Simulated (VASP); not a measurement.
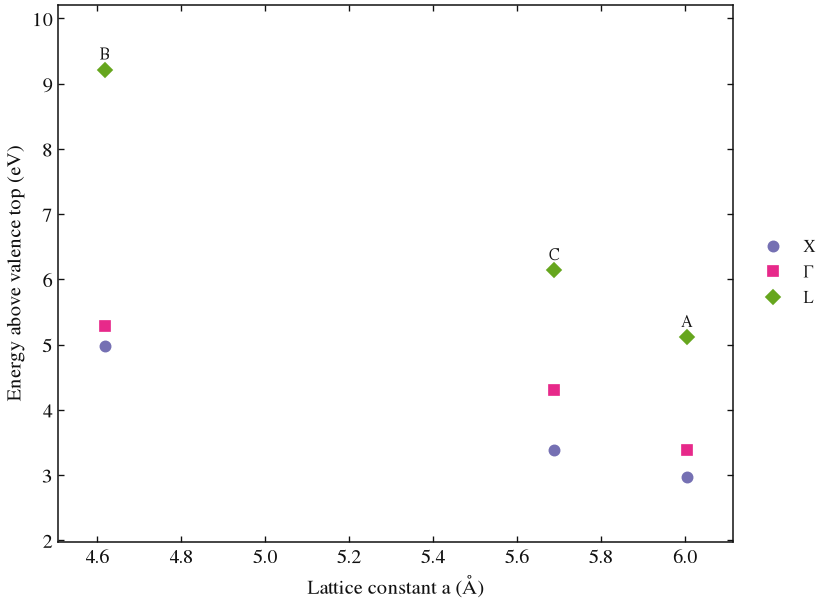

Lowest conduction level at each named k point, counted from the valence-band top at Γ, for three antifluorite-type crystals against the lattice constant, each in its database cell. All by VASP with PBE, without spin-orbit coupling, no moments; potentials: VASP PAW PBE potentials, release 64 (O, Li_sv); VASP PAW PBE potentials, release 64 (S, Li_sv); VASP PAW PBE potentials, release 64 (Se, Li_sv).

Which letter is which compound? They are Li₂S, Li₂Se and Li₂O.

Answer. A is Li₂Se; B is Li₂O; C is Li₂S.

How does the value at Γ change from O to Se?

Answer. Li₂O 5.28, Li₂S 4.30 and Li₂Se 3.39 eV: it falls at each step to the heavier element.

With the valence top at Γ, which of these have their lowest conduction level there too?

Answer. Not one of them; Li₂O has it at X, Li₂S has it at X and Li₂Se has it at X.

| compound | a (Å) | k mesh | X (eV) | Γ (eV) | L (eV) |
| --- | --- | --- | --- | --- | --- |
| Li₂O | 4.619 | 10×10×10 | 4.97 | 5.28 | 9.21 |
| Li₂S | 5.689 | 8×8×8 | 3.39 | 4.30 | 6.14 |
| Li₂Se | 6.005 | 8×8×8 | 2.97 | 3.39 | 5.11 |

LDA, GGA and most meta-GGA functionals understate gaps. Li₂O: the cell was derived from a database entry in an earlier step, so it needn't be the measured one. Li₂Se: spin-orbit coupling is left out, which matters for Se. The cells aren't all at rest for this functional, so they lie at different pressures.

Timing: 3 timed runs behind this (PBE single point; inputs of 3 atoms) took 10 to 25 s of wall time each, on one MPI rank of AMD EPYC 7R13 (Zen 3) or Intel Xeon Platinum 8488C (Sapphire Rapids). Launch command: `mpirun -np 1 vasp_std > vasp.out`. The hosts were shared with other jobs, which can slow a run.
